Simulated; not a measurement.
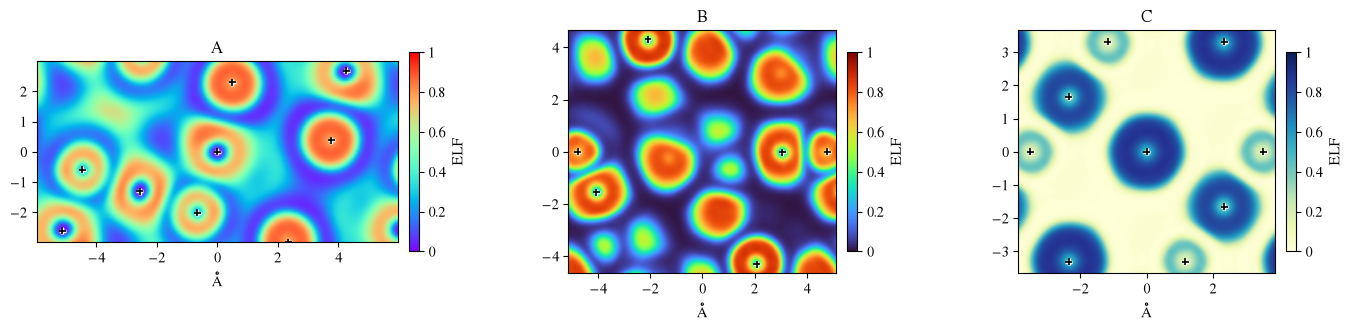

The ELF of 3 systems, each on a plane through atoms (crosses mark nuclei in the plane).

Theory: DFT PBE, scalar-relativistic, plane waves, PAW.

System 1: KMgF₃, the (100) plane of the calculation cell. Space group Pm-3m; a cell that goes back to a database of computed crystals (as listed there, or changed since), not necessarily the ambient phase.

```yaml
crystal:
  lattice:
    - [-4.05388, 4.05388, 4.05388]
    - [4.05388, -4.05388, 4.05388]
    - [4.05388, 4.05388, -4.05388]
  atoms:
    - { symbol: K, position: [0.50000, 0.50000, 0.50000] }
    - { symbol: K, position: [0.00000, 0.00000, 0.50000] }
    - { symbol: K, position: [0.00000, 0.50000, 0.00000] }
    - { symbol: K, position: [0.50000, 0.00000, 0.00000] }
    - { symbol: Mg, position: [0.50000, 0.50000, 0.00000] }
    - { symbol: Mg, position: [0.00000, 0.00000, 0.00000] }
    - { symbol: Mg, position: [0.00000, 0.50000, 0.50000] }
    - { symbol: Mg, position: [0.50000, 0.00000, 0.50000] }
    - { symbol: F, position: [0.25000, 0.00000, 0.25000] }
    - { symbol: F, position: [0.75000, 0.50000, 0.25000] }
    - { symbol: F, position: [0.75000, 0.00000, 0.75000] }
    - { symbol: F, position: [0.25000, 0.50000, 0.75000] }
    - { symbol: F, position: [0.75000, 0.25000, 0.50000] }
    - { symbol: F, position: [0.25000, 0.75000, 0.50000] }
    - { symbol: F, position: [0.25000, 0.25000, 0.00000] }
    - { symbol: F, position: [0.75000, 0.75000, 0.00000] }
    - { symbol: F, position: [0.00000, 0.25000, 0.25000] }
    - { symbol: F, position: [0.50000, 0.75000, 0.25000] }
    - { symbol: F, position: [0.50000, 0.25000, 0.75000] }
    - { symbol: F, position: [0.00000, 0.75000, 0.75000] }
```

System 2: Lu₂Mo₂C₃, the (010) plane of the conventional cell. Space group C2/m; a cell that goes back to a database of computed crystals (as listed there, or changed since), not necessarily the ambient phase; computed without spin polarisation.

System 3: YVO₄, the (111) plane of the conventional cell. Space group I4₁/amd; a cell that goes back to a database of computed crystals (as listed there, or changed since), not necessarily the ambient phase; computed without spin polarisation.

```xyz
24
Lattice="7.1892 0.0000 0.0000 0.0000 7.1892 0.0000 0.0000 0.0000 6.3132" Properties=species:S:1:pos:R:3 pbc="T T T"
Y     3.5946    3.5946    3.1566
Y     0.0000    0.0000    0.0000
Y     3.5946    0.0000    4.7349
Y     0.0000    3.5946    1.5783
V     3.5946    3.5946    0.0000
V     0.0000    0.0000    3.1566
V     0.0000    3.5946    4.7349
V     3.5946    0.0000    1.5783
O     1.3230    3.5946    3.6374
O     4.9176    0.0000    0.4808
O     3.5946    4.9176    5.2157
O     0.0000    1.3230    2.0591
O     0.0000    5.8662    2.0591
O     3.5946    2.2716    5.2157
O     5.8662    3.5946    3.6374
O     2.2716    0.0000    0.4808
O     0.0000    4.9176    5.8324
O     3.5946    1.3230    2.6758
O     4.9176    3.5946    1.0975
O     1.3230    0.0000    4.2541
O     5.8662    0.0000    4.2541
O     2.2716    3.5946    1.0975
O     0.0000    2.2716    5.8324
O     3.5946    5.8662    2.6758
```

Q: Match each panel to its system.

A: Panel A is system 2, Lu₂Mo₂C₃: the plane holds C, Lu and Mo. Mo–C (2.03 Å): the ELF peaks at about 0.80 in the valence shell of C, 0.6 Å from its nucleus, and is about 0.30 at the midpoint. Panel B is system 3, YVO₄: the plane holds Y, V and O. V–O (1.72 Å): the ELF peaks at about 0.80 in the valence shell of O, 0.5 Å from its nucleus, and is about 0.30 at the midpoint (no localised pair shows between them). Panel C is system 1, KMgF₃: the plane holds K, Mg and F. Mg–F (2.03 Å): the ELF peaks at about 0.80 in the valence shell of F, 0.6 Å from its nucleus, and is about 0.20 at the midpoint; an ionic contact with no shared pair.

Wall times: PBE single point (2 runs, 20 to 24 atoms), 1.1 to 2.1 s each; PBE cell relaxation (7 atoms), 1.8 min. They ran on 8 threads of AMD EPYC 7B13 (Zen 3) or Arm Neoverse N1. Launch command: `dft run input.yaml --threads 8 --pin off --max-ram 14336MiB --backend cpu --events-out ev --progress --plain --runs-dir out`. Each time covers all that its run computed. The hosts were shared, and the program was a development build.
